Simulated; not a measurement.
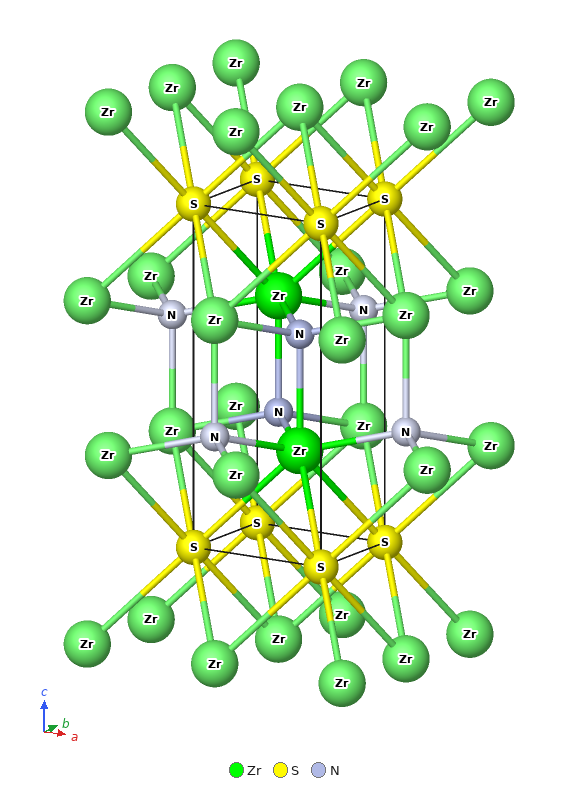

An orthographic ball-and-stick view of the structure, slightly off an axis. The edges of the conventional unit cell are marked. Neighbours across the faces are drawn wherever a bond reaches them, in fainter colours.

Zr₂SN₂, space group P-3m1 (No. 164), a = 3.627 Å, b = 3.627 Å, c = 6.451 Å, α = 90.00°, β = 90.00°, γ = 120.00°. The structure comes from a structure as deposited in the Crystallography Open Database. Earlier steps of the study may have refined or changed the cell and positions. It was run through an electronic-structure code as a DFT input.

This one geometry was computed with an electronic-structure code (DFT, plane waves, PAW) at four levels of theory: PBE with spin-orbit coupling, LDA, PBE and r2SCAN.

Question: Which level gives the highest pressure at this volume, and what does that say about its equilibrium volume?

Answer: Highest: PBE with spin-orbit coupling (0.0 GPa) and PBE (0.0 GPa), which points to the largest equilibrium volume. Lowest, with the smallest volume: LDA (-8.9 GPa). Levels within 0.5 GPa of each other can't be told apart.

Question: How does the band gap change with the level of theory?

Answer: LDA: a gap of 0.52 eV, indirect; PBE with spin-orbit coupling: a gap of 0.60 eV, indirect; PBE: a gap of 0.60 eV, indirect; r2SCAN: a gap of 0.89 eV, indirect.

Question: Collect the results in a table.

Answer:
| level | cutoff (eV) | k-mesh of the run's cell | gap (eV) | pressure (GPa) |
| --- | --- | --- | --- | --- |
| PBE with spin-orbit coupling | 420 | 12×12×6 | 0.60 | 0.0 |
| LDA | 420 | 12×12×6 | 0.52 | -8.9 |
| PBE | 420 | 12×12×6 | 0.60 | 0.0 |
| r2SCAN | 500 | 12×12×6 | 0.89 | -1.3 |

Gaps are taken on the k-mesh, the band path or extra points of each run.

Wall times with 5 atoms in the input: LDA single point, 69 s; PBE single point, 70 s; r2SCAN single point, 93 s; PBE single point with spin-orbit coupling, 1.9 min. They ran on one thread (processor not recorded). The times give a sense of scale, and aren't a controlled comparison. The program was a development build.
